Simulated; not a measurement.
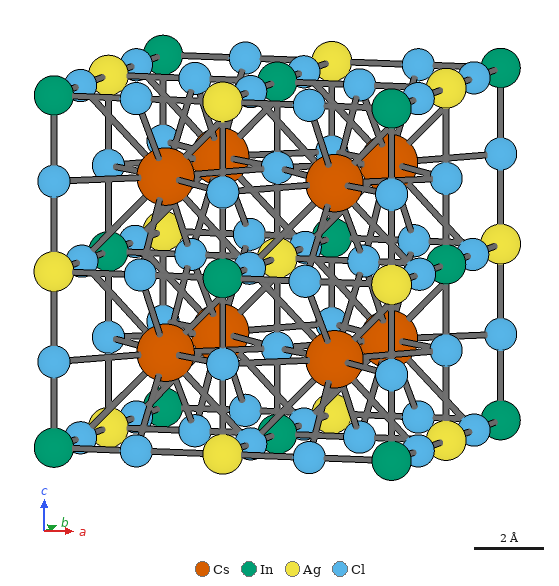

Reference structure: crystalline Cs2InAgCl6 (set up in Fm-3m). Style: ball-and-stick. Shown: the conventional cell (4 times the calculation's cell), slightly off an axis. Lengths and directions refer to the drawn axes.

Theory: DFT PBEsol, scalar-relativistic, plane waves, PAW. (plane-wave cutoff 420 eV; k-point mesh 6 × 6 × 6; occupations gaussian; smearing width 0.02 eV; no spin polarisation)

The variant: The volume is changed by +3.0 %. The atoms are relaxed in that cell.

What does the calculation give for the changed structure?

The drawn cell changes as follows: a = b = c 10.383 → 10.486 Å (+1.0 %); the volume changes by +3.0 %. The largest moves relative to the cell, 0.011 Å, are those of Cl atoms. In and Cs and Ag stay in place. Among the bonded contacts that change: Ag–Cl 2.660 → 2.697 Å, Cl–Cs 3.672 → 3.708 Å, Cl–In 2.532 → 2.546 Å. The space group stays Fm-3m (No. 225). The energy rises by 2.4 meV per atom. Pressure: 0.0 GPa before, −0.9 GPa after.

Wall times with 10 atoms in the input: PBEsol relaxation, 20 s; PBEsol cell relaxation, 37 s. They ran on 2 threads of Arm Neoverse V2. The times give a sense of scale, and aren't a controlled comparison. The hosts were shared with other jobs. The program was a development build.
